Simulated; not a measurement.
## W₁₆S: geometry relaxation (part 1 of 2)

- system: W₁₆S (slab, 17 atoms in the cell)
- method: DFT PBE, scalar-relativistic, plane waves, PAW, PAW set soft_1, no spin polarisation

The structure derives from an entry of the Crystallography Open Database. The input holds or restrains some coordinates. Figures and captions count atoms from 1; the log counts them from 0 in places.

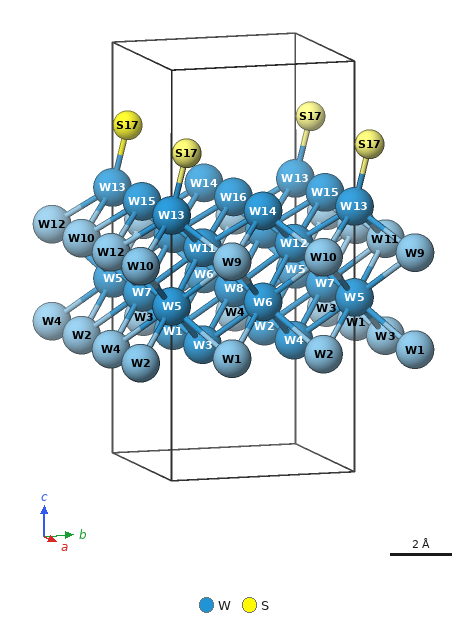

*The structure as given in the input (ball-and-stick view of the cell of the calculation, with the vacuum cut short, seen slightly off an axis; neighbours outside the cell are drawn fainter; atoms are numbered from 1 in the order of the input). An atom can appear more than once, as a periodic image.*

Near neighbours in the periodic cell (some may lie outside the picture): W has 4 W at 2.65 to 2.76 Å; W has 8 W at 2.65 to 2.80 Å; W has 1 S at 2.20 Å and 4 W at 2.65 Å; S has 1 W at 2.20 Å.

Input:
```yaml
crystal:
  lattice:
    - [6.367398338, 0.0, 0.0]
    - [0.0, 6.367398338, 0.0]
    - [0.0, 0.0, 20.1425775803]
  atoms:
    - { symbol: W, position: [0.25, 0.25, 0.1985843164] }
    - { symbol: W, position: [0.25, 0.75, 0.1985843164] }
    - { symbol: W, position: [0.75, 0.25, 0.1985843164] }
    - { symbol: W, position: [0.75, 0.75, 0.1985843164] }
    - { symbol: W, position: [0.0, 0.0, 0.2776134068] }
    - { symbol: W, position: [0.0, 0.5, 0.2776134068] }
    - { symbol: W, position: [0.5, 0.0, 0.2776134068] }
    - { symbol: W, position: [0.5, 0.5, 0.2776134068] }
    - { symbol: W, position: [0.25, 0.25, 0.3599451808] }
    - { symbol: W, position: [0.25, 0.75, 0.3599451808] }
    - { symbol: W, position: [0.75, 0.25, 0.3599451808] }
    - { symbol: W, position: [0.75, 0.75, 0.3599451808] }
    - { symbol: W, position: [0.0, 0.0, 0.4290700903] }
    - { symbol: W, position: [0.0, 0.5, 0.4290700903] }
    - { symbol: W, position: [0.5, 0.0, 0.4290700903] }
    - { symbol: W, position: [0.5, 0.5, 0.4290700903] }
    - { symbol: S, position: [0.0625, 0.0625, 0.5344887259] }
basis:
  ecutwfc: 420
kpoints:
  mp_grid: { grid: [4, 4, 1] }
hamiltonian:
  xc: pbe
  pseudopotentials: { kind: paw, paw: { folder: soft_1 } }
scf:
  occupations: { method: gaussian, width: 0.1 }
output:
  forces: true
  eigenvalues: true
  write_density: true
  write_potential: true
  elf: true
  volumetric_format: npy
relax:
  adjacent_minimum: "off"
  f_tol: 0.025
  max_steps: 16
  constraints:
    - { sites: [0, 1, 2, 3, 4, 5, 6, 7, 8, 9, 10, 11, 12, 13, 14, 15] }
    - { sites: [16], fix: xy }
efield:
  axis: 3
  dipole_correction: true
  ramp_width: 0.04
```

Run on 4 threads of Intel Xeon @ 2.50GHz (Skylake/Cascade Lake), 32 GiB of memory available, shared host.

Command:
```bash
dft run input.yaml --threads 4 --pin off --max-ram 12288MiB --backend cpu --events-out ev --progress --plain --runs-dir out
```

Log:
```
Engine: dft, x86_64-unknown-linux-gnu
Pseudopotentials: kind: paw
Pseudopotential: W, paw, valence charge 14, recommended cutoff 420 eV (normal), [file]
Pseudopotential: S, paw, valence charge 6, recommended cutoff 420 eV (normal), [file]
Functional definition: PBE
  parameter kappa = 0.804
  parameter beta = 0.06672455060314922
  exchange = pbe_x(kappa = kappa, mu = beta*pi^2/3)
  correlation = pbe_c(beta = beta)
Crystal: 17 atoms, lattice volume = 816.656 Å³
Basis set: ecut = 420 eV, 15975 PW (Γ), exchange–correlation on 90×90×270 points (8 copies of the dense FFT grid, shifted against one another)
Bands: 138, of which v1, the nominal top of the filled ones, is band 115 counted from 1 (114 counted from 0)
Symmetry: 2 space group operations
Space group: Cm (ITA 8), of the structure as read, at distance tolerance 9.3e-5 Å
k-points: 7 of 16 (time reversal used)
Non-local potential: W, projectors of the file, l = 0: 3, l = 1: 2, l = 2: 2, l = 3: 1
Non-local potential: S, projectors of the file, l = 0: 2, l = 1: 2, l = 2: 1
PAW form: soft (Blöchl's): semilocal exchange-correlation on the pseudo side does not see the compensation charge
PAW one-centre angular grid: W, 590 points (default); XC on 64 Gauss nodes
PAW one-centre angular grid: S, 110 points (default); XC on 64 Gauss nodes
Initial density: superposition of atomic densities (neutral atoms: chi_scale 0, normalization atom)
Initial wavefunctions: pseudopotential atomic-orbital guess
Functional: x = pbe(κ = 0.804, μ = 0.2195149727645171), c = pbe(β = 0.06672455060314922)
SCF iter   1: F=—  HF=-167070.639936 eV  |F-HF|=—  |Δ(HF+E_count)|=         —  Δρ=4.78e-2  dr2=1.18e2  ethr=3.10e-3  p=-0.000 e·Å  D=-3.25e-9 V/Å  ΔV_dip=0.00 eV  dr2_dipole=9.34e0  V_vac-E_F(+/−)=6.83/6.83 eV  ⟨swp⟩=8.6  Hψ=4557  notcnv=0
efield: sawtooth ramp at fractional position 0.8465 (placed from the atoms, in the widest stretch of the axis that holds none; the zero of the levels goes with the place), width 0.0400; the density the first Hamiltonian is built on has a dipole p = -0.000 e·Å; the dipole correction subtracts the counter field D = -3.25e-9 V/Å, which shifts the + side's vacuum level by +0.00 eV against the − side's; the planar-averaged density in the ramp window peaks in size at 5.1e-7 e/Å³
preconditioner: auto → LDOS  [metal: Δε(μ)=0.031 eV  Ē_g=4.894 eV  σ=0.100 eV  W_gap=0.17  n_scr=146 (ndim 8)  ℏωp=13.1 eV  f_vac=0.545  D(μ)=15.18/eV (n_scr^D=74)  β→1.0]
SCF iter   2: F=—  HF=-167065.463737 eV  |F-HF|=—  |Δ(HF+E_count)|=    5.18e0  Δρ=4.23e-2  dr2=1.00e2  ethr=3.10e-3  p=-0.054 e·Å  D=-1.19e-2 V/Å  ΔV_dip=0.24 eV  dr2_dipole=3.02e-1  V_vac-E_F(+/−)=3.37/3.13 eV  ⟨swp⟩=5.6  Hψ=2466  notcnv=0  defer=100
SCF iter   3: F=—  HF=-167057.839568 eV  |F-HF|=—  |Δ(HF+E_count)|=    7.62e0  Δρ=7.65e-3  dr2=3.44e0  ethr=3.10e-3  p=-0.087 e·Å  D=-1.93e-2 V/Å  ΔV_dip=0.39 eV  dr2_dipole=9.32e-2  V_vac-E_F(+/−)=5.27/4.88 eV  ⟨swp⟩=4.1  Hψ=2192  notcnv=0  defer=87
SCF iter   4: F=—  HF=-167057.549000 eV  |F-HF|=—  |Δ(HF+E_count)|=   2.91e-1  Δρ=2.29e-3  dr2=8.76e-2  ethr=1.50e-3  p=-0.140 e·Å  D=-3.10e-2 V/Å  ΔV_dip=0.62 eV  dr2_dipole=3.15e-3  V_vac-E_F(+/−)=4.95/4.32 eV  ⟨swp⟩=2.6  Hψ=1310  notcnv=0  defer=96
SCF iter   5: F=—  HF=-167057.532448 eV  |F-HF|=—  |Δ(HF+E_count)|=   1.66e-2  Δρ=1.06e-3  dr2=1.92e-2  ethr=3.81e-5  p=-0.146 e·Å  D=-3.24e-2 V/Å  ΔV_dip=0.65 eV  dr2_dipole=1.62e-5  V_vac-E_F(+/−)=4.88/4.23 eV  ⟨swp⟩=3.6  Hψ=2006  notcnv=0  defer=96
SCF iter   6: F=—  HF=-167057.534344 eV  |F-HF|=—  |Δ(HF+E_count)|=   1.90e-3  Δρ=5.57e-4  dr2=6.36e-3  ethr=8.37e-6  p=-0.142 e·Å  D=-3.15e-2 V/Å  ΔV_dip=0.63 eV  dr2_dipole=8.50e-4  V_vac-E_F(+/−)=4.84/4.20 eV  ⟨swp⟩=2.0  Hψ=1240  notcnv=0  defer=96
SCF iter   7: F=—  HF=-167057.533981 eV  |F-HF|=—  |Δ(HF+E_count)|=   3.62e-4  Δρ=1.76e-4  dr2=1.32e-3  ethr=2.77e-6  p=-0.146 e·Å  D=-3.24e-2 V/Å  ΔV_dip=0.65 eV  dr2_dipole=2.66e-4  V_vac-E_F(+/−)=4.82/4.17 eV  ⟨swp⟩=2.1  Hψ=1324  notcnv=0  defer=96
SCF iter   8: F=—  HF=-167057.534013 eV  |F-HF|=—  |Δ(HF+E_count)|=   3.16e-5  Δρ=9.74e-5  dr2=2.38e-4  ethr=5.76e-7  p=-0.147 e·Å  D=-3.26e-2 V/Å  ΔV_dip=0.66 eV  dr2_dipole=1.95e-6  V_vac-E_F(+/−)=4.81/4.15 eV  ⟨swp⟩=2.0  Hψ=1238  notcnv=0  defer=96
SCF iter   9: F=—  HF=-167057.533996 eV  |F-HF|=—  |Δ(HF+E_count)|=   1.69e-5  Δρ=3.55e-5  dr2=3.93e-5  ethr=1.04e-7  p=-0.147 e·Å  D=-3.26e-2 V/Å  ΔV_dip=0.66 eV  dr2_dipole=3.91e-6  V_vac-E_F(+/−)=4.81/4.15 eV  ⟨swp⟩=2.0  Hψ=1251  notcnv=0  defer=96
SCF iter  10: F=-167057.533988 eV  HF=-167057.533996 eV  |F-HF|=8.00e-6  |Δ(HF+E_count)|=   1.97e-7  Δρ=2.03e-5  dr2=9.98e-6  ethr=6.79e-9  p=-0.147 e·Å  D=-3.26e-2 V/Å  ΔV_dip=0.66 eV  dr2_dipole=9.60e-7  V_vac-E_F(+/−)=4.81/4.15 eV  ⟨swp⟩=27.1  Hψ=10443  notcnv=0
SCF 1 converged in 10 iterations: F = -167057.533988 eV  dr2 = 9.98e-6
  greatest PAW one-centre occupation: 0.999 electrons in one spin orbital (limit 2), on the W atom at site 4 (counted from 0), in its partial waves of l = 0
relax step   1: F+E_penalty+E_count = -167057.53398772 eV  Δ(F+E_penalty+E_count) = +0.000e0 eV  max|allowed force component| = 1.256e-1 eV/Å  Δτ_max = 0.0000 Å  (10 SCF iters, dr2 threshold 1.56e-5 eV, accepted)
Initial density: handed on by an earlier stage of this run
Initial wavefunctions: those handed on with the density
iter 1 solved again at ethr=3.95e-7 eV; its pass at ethr=3.10e-3 eV (dr2=9.09e-4 eV) is discarded
SCF iter   1: F=—  HF=-167057.534498 eV  |F-HF|=—  |Δ(HF+E_count)|=         —  Δρ=2.02e-4  dr2=9.22e-4  ethr=3.95e-7  p=-0.147 e·Å  D=-3.26e-2 V/Å  ΔV_dip=0.66 eV  dr2_dipole=7.87e-5  V_vac-E_F(+/−)=4.81/4.15 eV  ⟨swp⟩=2.1  Hψ=2637  notcnv=0
efield: sawtooth ramp at fractional position 0.8465 (handed on by an earlier solve), width 0.0400; the density the first Hamiltonian is built on has a dipole p = -0.147 e·Å; the dipole correction subtracts the counter field D = -3.26e-2 V/Å, which shifts the + side's vacuum level by +0.66 eV against the − side's; the planar-averaged density in the ramp window peaks in size at 7.6e-6 e/Å³
preconditioner: auto → LDOS  [metal: Δε(μ)=0.016 eV  Ē_g=4.237 eV  σ=0.100 eV  W_gap=0.09  n_scr=146 (ndim 8)  ℏωp=13.1 eV  f_vac=0.553  D(μ)=26.76/eV (n_scr^D=218)  β→1.0]
SCF iter   2: F=—  HF=-167057.534433 eV  |F-HF|=—  |Δ(HF+E_count)|=   6.46e-5  Δρ=1.13e-4  dr2=2.24e-4  ethr=3.95e-7  p=-0.151 e·Å  D=-3.34e-2 V/Å  ΔV_dip=0.67 eV  dr2_dipole=1.93e-7  V_vac-E_F(+/−)=4.83/4.15 eV  ⟨swp⟩=3.0  Hψ=1530  notcnv=0
SCF iter   3: F=—  HF=-167057.534384 eV  |F-HF|=—  |Δ(HF+E_count)|=   4.90e-5  Δρ=3.64e-5  dr2=2.99e-5  ethr=9.75e-8  p=-0.150 e·Å  D=-3.32e-2 V/Å  ΔV_dip=0.67 eV  dr2_dipole=3.25e-8  V_vac-E_F(+/−)=4.82/4.15 eV  ⟨swp⟩=3.0  Hψ=1791  notcnv=0
SCF iter   4: F=—  HF=-167057.534379 eV  |F-HF|=—  |Δ(HF+E_count)|=   4.67e-6  Δρ=9.48e-6  dr2=3.15e-6  ethr=1.30e-8  p=-0.150 e·Å  D=-3.33e-2 V/Å  ΔV_dip=0.67 eV  dr2_dipole=1.11e-7  V_vac-E_F(+/−)=4.83/4.15 eV  ⟨swp⟩=3.0  Hψ=1424  notcnv=0
SCF iter   5: F=-167057.534379 eV  HF=-167057.534379 eV  |F-HF|=7.47e-7  |Δ(HF+E_count)|=   3.76e-8  Δρ=5.42e-6  dr2=9.51e-7  ethr=4.29e-10  p=-0.150 e·Å  D=-3.33e-2 V/Å  ΔV_dip=0.67 eV  dr2_dipole=6.51e-8  V_vac-E_F(+/−)=4.83/4.15 eV  ⟨swp⟩=17.6  Hψ=8727  notcnv=0
SCF 2 converged in 5 iterations: F = -167057.534379 eV  dr2 = 9.51e-7
relax step   2: F+E_penalty+E_count = -167057.53437856 eV  Δ(F+E_penalty+E_count) = -3.908e-4 eV  max|allowed force component| = 2.268e-2 eV/Å  Δτ_max = 0.0075 Å  (5 SCF iters, dr2 threshold 9.86e-7 eV, accepted)
iter 1 solved again at ethr=4.15e-10 eV; its pass at ethr=3.10e-3 eV (dr2=9.55e-7 eV) is discarded
SCF iter   1: F=—  HF=-167057.534353 eV  |F-HF|=—  |Δ(HF+E_count)|=         —  Δρ=5.44e-6  dr2=9.56e-7  ethr=4.15e-10  p=-0.150 e·Å  D=-3.33e-2 V/Å  ΔV_dip=0.67 eV  dr2_dipole=6.35e-8  V_vac-E_F(+/−)=4.83/4.15 eV  ⟨swp⟩=1.0  Hψ=2282  notcnv=0
efield: sawtooth ramp at fractional position 0.8465 (handed on by an earlier solve), width 0.0400; the density the first Hamiltonian is built on has a dipole p = -0.150 e·Å; the dipole correction subtracts the counter field D = -3.33e-2 V/Å, which shifts the + side's vacuum level by +0.67 eV against the − side's; the planar-averaged density in the ramp window peaks in size at 7.6e-6 e/Å³
preconditioner: auto → LDOS  [metal: Δε(μ)=0.016 eV  Ē_g=4.237 eV  σ=0.100 eV  W_gap=0.09  n_scr=146 (ndim 8)  ℏωp=13.1 eV  f_vac=0.553  D(μ)=26.71/eV (n_scr^D=218)  β→1.0]
SCF iter   2: F=—  HF=-167057.534379 eV  |F-HF|=—  |Δ(HF+E_count)|=   2.61e-5  Δρ=4.66e-6  dr2=5.90e-7  ethr=4.15e-10  p=-0.150 e·Å  D=-3.33e-2 V/Å  ΔV_dip=0.67 eV  dr2_dipole=3.27e-8  V_vac-E_F(+/−)=4.83/4.15 eV  ⟨swp⟩=2.0  Hψ=1567  notcnv=0
SCF iter   3: F=—  HF=-167057.534379 eV  |F-HF|=—  |Δ(HF+E_count)|=   2.74e-8  Δρ=1.85e-6  dr2=1.08e-7  ethr=2.57e-10  p=-0.150 e·Å  D=-3.33e-2 V/Å  ΔV_dip=0.67 eV  dr2_dipole=1.07e-8  V_vac-E_F(+/−)=4.83/4.15 eV  ⟨swp⟩=2.0  Hψ=1461  notcnv=0
SCF iter   4: F=-167057.534379 eV  HF=-167057.534379 eV  |F-HF|=6.23e-9  |Δ(HF+E_count)|=   1.36e-8  Δρ=6.30e-7  dr2=8.08e-9  ethr=4.35e-11  p=-0.150 e·Å  D=-3.33e-2 V/Å  ΔV_dip=0.67 eV  dr2_dipole=6.19e-10  V_vac-E_F(+/−)=4.83/4.15 eV  ⟨swp⟩=10.1  Hψ=6673  notcnv=0
SCF 3 converged in 4 iterations: F = -167057.534379 eV  dr2 = 8.08e-9
relax step   3: F+E_penalty+E_count = -167057.53437936 eV  Δ(F+E_penalty+E_count) = -8.045e-7 eV  max|allowed force component| = 2.299e-2 eV/Å  Δτ_max = 0.0000 Å  (4 SCF iters, accepted)
```

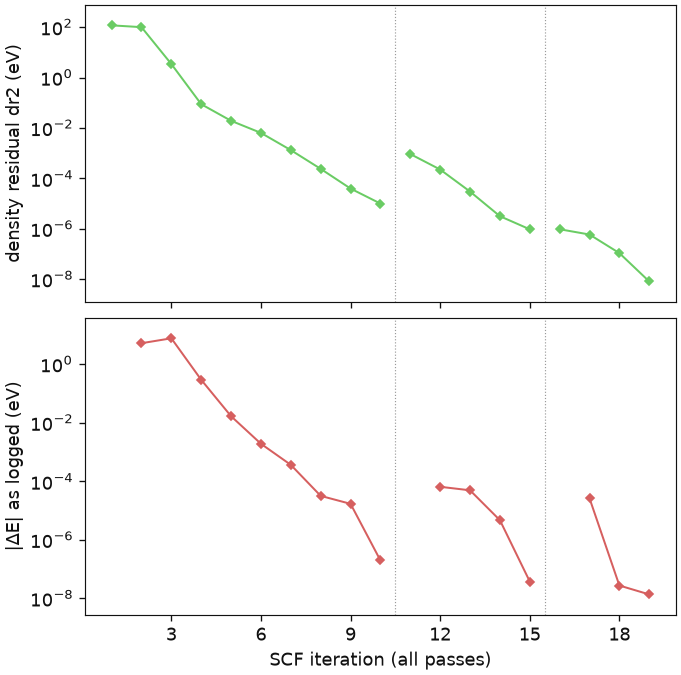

*Convergence of the self-consistent field: density residual dr2 and size of the energy change against the SCF iteration. The dotted lines part the SCF passes of the relaxation: geometry steps, rejected trials and re-solves on a re-selected basis.*

The passes take 10, 5 and 4 iterations.

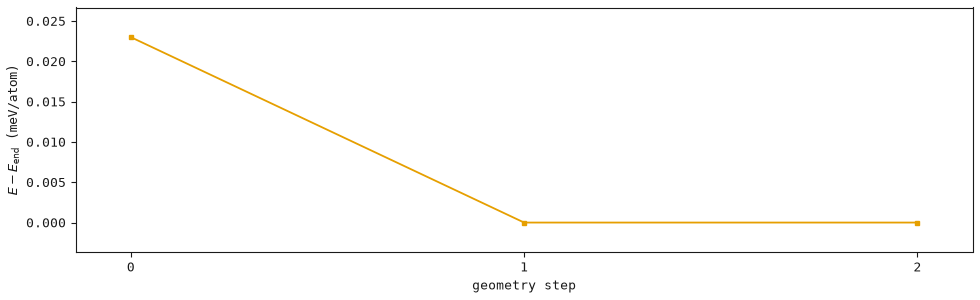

*Progress of the restrained relaxation, step by step (the first geometry is step 0 here and step 1 in the log).*

After 2 geometry steps the energy has fallen by next to nothing (0.0 meV per atom). The largest force component left free by the constraints goes from 0.13 to 0.023 eV/Å. The atom that moves furthest is S17 (0.008 Å). W stays in place. The lattice vectors keep their values. Distances before and after: W13–S17 2.197 → 2.204 Å. (Atoms are counted from 1 in the order of the input.)

```
WARN: The output density's exchange-correlation potential varies sharply where the density is thin. Do not read a vacuum level from v_tot or v_xc, or from such a field of the output density. On a cell that repeats whose density bears no net charge and no dipole along the vacuum's axis use v_es (v_loc + v_h of the components); under efield.dipole_correction with no amplitude use v_es + v_field, which holds any external_charges[].barrier, or the levels of the report's work_function block, which leave it out; under a non-zero efield.amplitude the vacuum is tilted and has no level; on a cell that repeats and bears such a dipole with no correction it is tilted too, and efield.dipole_correction with no amplitude gives each side of its ramp a level where efield: is served; in a cell that repeats whose density bears a net charge (total_charge, or a fill off its count) it is curved and has none; of a slab under crystal.periodic whose density bears no net charge use v_es, which has a level on each side, short of where the two are joined; of another it falls or rises all the way out and has none; of a slab beside external_charges read slab_vacuum_level instead, which it has where they leave it neutral. The grid or the basis barely resolves most such structure, and the values can differ between equally converged runs; as a rule a tighter scf.convergence.dr2_threshold does not remove it. Where the density itself ripples (under the LDA too) a higher basis.ecutwfc lessens it. The files hold the spikes' plane waves up to the density's cutoff. Files: v_tot_of_output_density and the like, and their columns of v_z.tsv (output.write_potential); v_xc_of_output_density and the like, and their columns of v_comp_z.tsv (output.write_potential_components). Measured: with its Gaussian average of σ = 0.25 Å subtracted twice, the exchange-correlation potential is over 0.1 eV at 58 of the grid points where the equally averaged density (valence and model cores) is under 1e-3 e/Å³, and 0.212 eV at the most among them, at an averaged density of 6.9e-8 e/Å³. See output.write_potential in the manual, Limitations
SCF converged after 4 iterations
Free energy (F): -167057.534379 eV
Harris-Foulkes:  -167057.534379 eV  (|F-HF|=6.23e-9)
Internal energy: -167057.400844 eV  (E = F + TS)
E sigma→0 (E₀):  -167057.467612 eV
Entropy (-TS):   -0.133535 eV (-7.855 meV/atom)
Fermi energy:    4.161798 eV
Dipole field:    D = -0.033306 V/Å  (p = -0.150313 e·Å, saw-weighted, corrected)
Work function:   Φ+ = 4.8261 eV   Φ− = 4.1552 eV
Levels:          The Fermi level and band energies are counted from a zero that moves with the ramp; work functions are not
--- Per-component energies (eV) ---
  E_band       = -5330.495790
  E_kinetic    = 6815.542892
  E_local      = -190689.480298  (includes V_loc(G=0)·N_el)
  E_nonlocal   = -362.105215
  E_hartree    = 92632.725333
  E_xc         = -4343.047057
  E_vxc        = -3745.190013  (∫ρ·V_xc dr)
  E_paw        = -137852.965546  (= ΣΔE_a)
  E_vpaw       = -2607.844207  (= ΣTr[D̂ρ^β])
  E_aug_tail   = 0.002408  (compensation charges beyond the density's cutoff)
  E_efield     = 0.002503  (sawtooth field / dipole correction)
  E_vefield    = -6.866179  (∫n·V_field dr)
  E_ewald      = 66741.924137
  E_smearing   = -0.133535  (= −TS)
  E_closure    = 0.000000  (closes the sum)
  Σ components = -167057.534379   (vs F -167057.534379, Δ=0.00e0)
--- Forces (eV/Å), atoms counted from 1 ---
  atom   1  W      0.02539204     0.02539204     2.11721717
  atom   2  W      0.02389634    -0.02125839     2.11891945
  atom   3  W     -0.02125839     0.02389634     2.11891945
  atom   4  W     -0.04103161    -0.04103161     2.10654282
  atom   5  W     -0.00178910    -0.00178910    -2.28468259
  atom   6  W     -0.00399871     0.02223991    -2.01894761
  atom   7  W      0.02223991    -0.00399871    -2.01894761
  atom   8  W      0.03197219     0.03197219    -2.46715912
  atom   9  W      0.42228239     0.42228239    -0.62616857
  atom  10  W      0.53114052    -0.45391892    -0.39320276
  atom  11  W     -0.45391892     0.53114052    -0.39320276
  atom  12  W     -0.67750576    -0.67750576    -0.32722474
  atom  13  W     -0.15888807    -0.15888807     2.16799117
  atom  14  W      0.02227408     0.09200443     0.07640925
  atom  15  W      0.09200443     0.02227408     0.07640925
  atom  16  W     -0.04468491    -0.04468491    -0.22993813
  atom  17  S      0.23187691     0.23187691    -0.02299079
  max |Σ_I F_I| component: 5.61e-5 eV/Å
--- Band table (eV; the first three rows and the last of 7) ---
```
